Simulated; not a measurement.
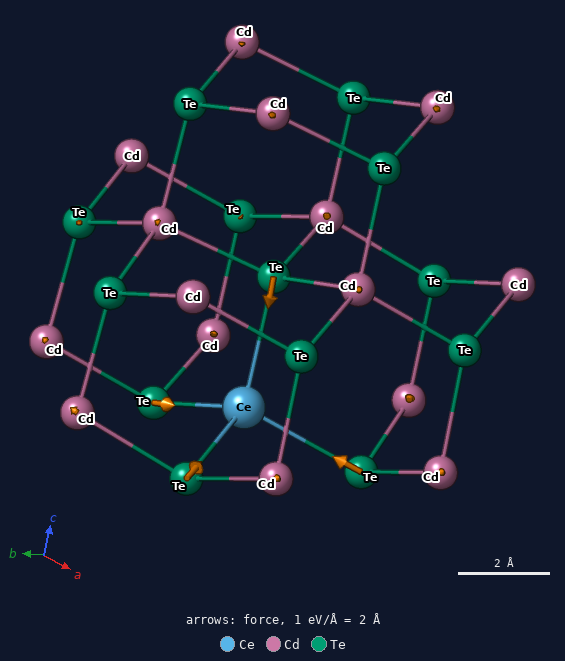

Starting geometry of a defect cell of composition CeCd$_{15}$Te$_{16}$ (cell charge +2) with the computed forces as orange arrows. The picture is a ball-and-stick view of the atoms within 5.8 Å of the atom that moves most (axes of the cell of the calculation), seen from a free direction.

The calculation used DFT PBE+U, scalar-relativistic, plane waves, PAW.

Input
```yaml
crystal:
  lattice:
    - [6.6200404642, -6.6200404642, -6.6200404642]
    - [-6.6200404642, -6.6200404642, 6.6200404642]
    - [-6.6200404642, 6.6200404642, -6.6200404642]
  atoms:
    - { symbol: Ce, position: [0.75, -0.0008833127, 0.2502654108] }
    - { symbol: Cd, position: [0.75, 0.2525540278, -0.0063140141] }
    - { symbol: Cd, position: [0.75, 0.4999862123, 0.7500956498] }
    - { symbol: Cd, position: [0.4931309777, 0.0002196696, 0.5028923196] }
    - { symbol: Cd, position: [0.75, 0.7436303882, 0.5027579097] }
    - { symbol: Cd, position: [0.4935785031, 0.2527543612, 0.2500162019] }
    - { symbol: Cd, position: [0.4972467427, 0.4906145343, -0.0028843612] }
    - { symbol: Cd, position: [0.249804546, -8.12125e-05, 0.749835132] }
    - { symbol: Cd, position: [0.4972439876, 0.7472779205, 0.7403506388] }
    - { symbol: Cd, position: [0.2591544813, 0.2566348389, 0.5064618955] }
    - { symbol: Cd, position: [0.250195454, 0.5001142416, 0.250030586] }
    - { symbol: Cd, position: [0.0027560124, 3.39329e-05, -0.0068933487] }
    - { symbol: Cd, position: [0.2408455187, 0.7474803575, -0.0026925858] }
    - { symbol: Cd, position: [0.0068690223, 0.257088692, 0.759761342] }
    - { symbol: Cd, position: [0.0064214969, 0.5091758581, 0.5064376989] }
    - { symbol: Cd, position: [0.0027532573, 0.7433677916, 0.2498688961] }
    - { symbol: Te, position: [0.4812284568, 0.7311868527, -0.0191160811] }
    - { symbol: Te, position: [0.4990358509, 6.68869e-05, 0.7522069035] }
    - { symbol: Te, position: [0.5028985066, 0.2510324698, 0.5008719095] }
    - { symbol: Te, position: [0.2522250727, 0.7492201014, 0.24999165] }
    - { symbol: Te, position: [0.49928622, 0.502151438, 0.249955325] }
    - { symbol: Te, position: [0.2522031031, 0.0001319917, -0.0009037138] }
    - { symbol: Te, position: [0.2477749273, 0.2469950287, 0.7477665773] }
    - { symbol: Te, position: [0.00071378, 0.7528652179, 0.5006691049] }
    - { symbol: Te, position: [0.2477968969, 0.4979288886, 0.4968931831] }
    - { symbol: Te, position: [0.0187715432, -4.16041e-05, 0.249655462] }
    - { symbol: Te, position: [0.0009641491, 0.251031036, 0.0031710526] }
    - { symbol: Te, position: [0.75, 0.7490717447, 0.7520442192] }
    - { symbol: Te, position: [-0.0028985066, 0.4981339631, 0.7479734029] }
    - { symbol: Te, position: [0.75, 0.0004758923, 0.5195184244] }
    - { symbol: Te, position: [0.75, 0.2678759702, 0.2501351734] }
    - { symbol: Te, position: [0.75, 0.5019058208, -0.0008219642] }
  host:
    lattice:
      - [0.0, 3.3100202321, 3.3100202321]
      - [3.3100202321, 0.0, 3.3100202321]
      - [3.3100202321, 3.3100202321, 0.0]
    atoms:
      - { symbol: Cd, position: [0.0, 0.0, 0.0] }
      - { symbol: Te, position: [0.25, 0.25, 0.25] }
total_charge: 2
basis:
  ecutwfc: 420
  xc_grid: 2
kpoints:
  mp_grid: { grid: [2, 2, 2], shift: [0.5, 0.5, 0.5] }
hamiltonian:
  xc: pbe
  hubbard: { sites: [{ species: Ce, l: f, u_eff: 5.0 }] }
scf:
  occupations: { method: gaussian, width: 0.02 }
output:
  forces: true
  stress: false
  eigenvalues: true
  charged_corrections:
    defect_position: [0.75, 0.0, 0.25]
    epsilon: [[12.6122, 0.0, 0.0], [0.0, 12.6122, 0.0], [0.0, 0.0, 12.6122]]
  write_density: true
  write_potential: true
  elf: true
  volumetric_format: npy
relax:
  adjacent_minimum: "off"
  f_tol: 0.03
  max_steps: 40
```

Launched with:
```bash
dft run input.yaml --threads 8 --pin off --max-ram 14336MiB --backend cpu --events-out ev --progress --plain --runs-dir out
```

Is this structure relaxed? If not, where do the atoms go?

Answer. It isn't relaxed: the largest force vector, on Te atoms, is 0.39 eV/Å. The final displacements follow the starting forces only in part (cosine between the two patterns 0.85). Te30 moves most: 0.10 Å roughly along −c. By element the largest moves are Te 0.10 Å, Ce 0.04 Å, Cd 0.04 Å. The cell stays as it was. Some distances before and after: Ce1–Te17 3.081 → 3.001 Å, Ce1–Te30 3.082 → 3.013 Å, Cd10–Te26 2.887 → 2.932 Å, Cd12–Te26 2.886 → 2.920 Å. After 5 accepted moves (6 points after the start) the energy has fallen by 67.1 meV per cell of the calculation. The largest force component goes from 0.24 to 0.0025 eV/Å. 1 step only repeated the SCF at the same geometry. The run may lie on a higher electronic state than the lowest, so the end point isn't shown to be the ground-state structure. The run took 17 min on 8 threads of Intel(R) Xeon(R) Processor @ 2.50GHz (Skylake/Cascade Lake), on a shared host, peak memory 7.1 GiB.

Limits of the set-up: the cell is charged, on a uniform background, and energies carry no finite-size correction.
